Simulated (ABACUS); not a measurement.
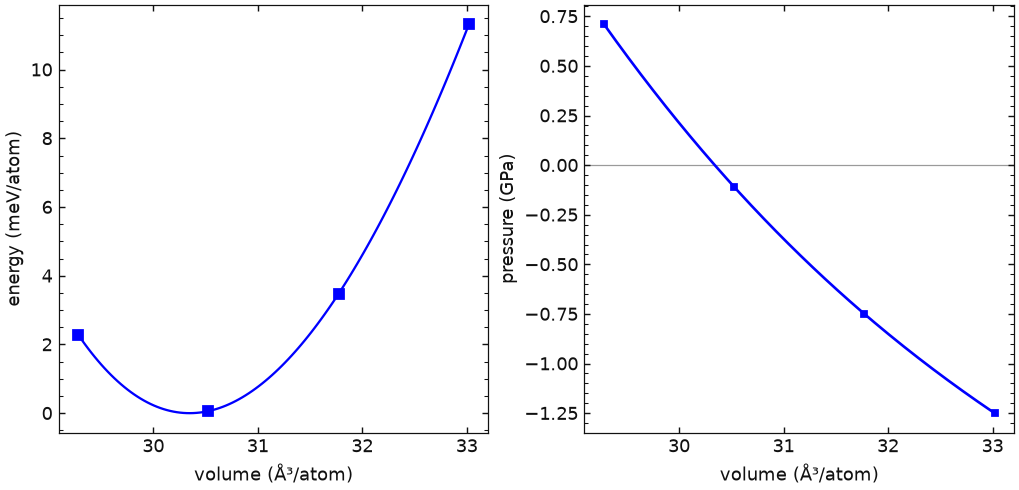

Plotted: energy and pressure against volume for KCl, space group Fm-3m (No. 225).

Cell as given: a = 4.450 Å, b = 4.450 Å, c = 4.450 Å, α = 60.00°, β = 60.00°, γ = 60.00°; 2 atoms.

Calculation (ABACUS 3.10.1): DFT in plane waves or numerical atomic orbitals with pseudopotentials, no spin polarisation; energies at scaled volumes of the given cell, shape and fractions fixed, counted from the fit's minimum, third-order Birch-Murnaghan fit. Level: SOGGA.

```csv
setting,value
k mesh,6×6×6
occupations,Fermi–Dirac
smearing width,0.05 eV
potentials,PseudoDojo NC SR 0.4.1 PBEsol standard
wave cutoff,1007 eV
density cutoff,4027 eV
program settings,basis pw
```

The numbers behind the figure:

| volume (Å³/atom) | energy (meV/atom) | pressure (GPa) |
| --- | --- | --- |
| 29.28 | 2.28 | 0.71 |
| 30.53 | 0.06 | −0.11 |
| 31.77 | 3.48 | −0.75 |
| 33.02 | 11.32 | −1.25 |

Run times: 4 of the runs behind this (SOGGA equation of state; inputs of 2 atoms) took 18 to 20 s of wall time each, on 4 MPI ranks of AMD EPYC 7571. The hosts were shared with other jobs.
